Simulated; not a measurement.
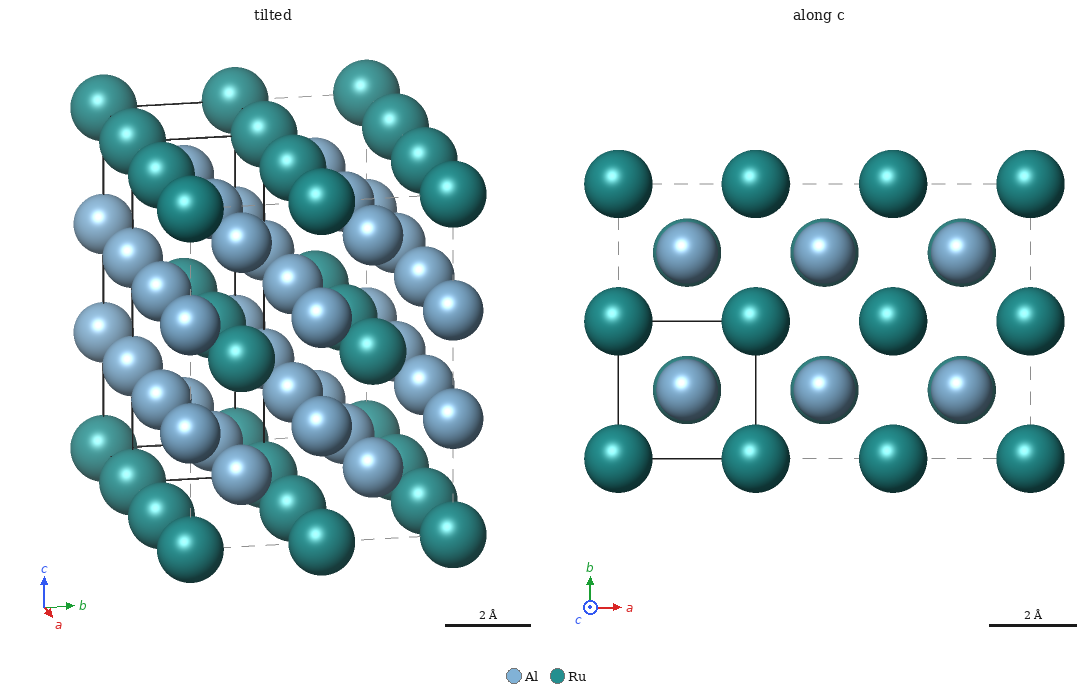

A spheres-only rendering, viewed slightly off an axis and along the c axis. A block of 3×2×1 cells is shown, with one conventional unit cell in solid outline.

Al₂Ru, space group I4/mmm (No. 139), a = 3.17 Å, b = 3.17 Å, c = 8.30 Å, α = 90.00°, β = 90.00°, γ = 90.00°.

Electronic-structure method: unnamed code, DFT PBEsol, scalar-relativistic, plane waves, PAW. Parameters: plane-wave cutoff 420 eV, k-points about 0.13 Å⁻¹ apart, Gaussian smearing of 0.15 eV, no spin polarisation.

Is it conducting or gapped at this level?

No gap: in this calculation bands cross the Fermi level.

Give the pressure and its sign.

The computed pressure is -2.3 GPa (stretched: it would shrink). The stress isn't hydrostatic: its largest component is 4.4 GPa in size.

Origin of the cell: a structure listed in the Materials Project. The cell was then strained or its atoms displaced on purpose. It went into a calculation with the program.

The PBEsol single point behind this (3 atoms in its input) took 14 s of wall time on 2 threads of Intel Xeon Platinum 8488C (Sapphire Rapids), with a peak memory of 0.75 GiB. The host was shared, so the time is rough. The program was a development build.
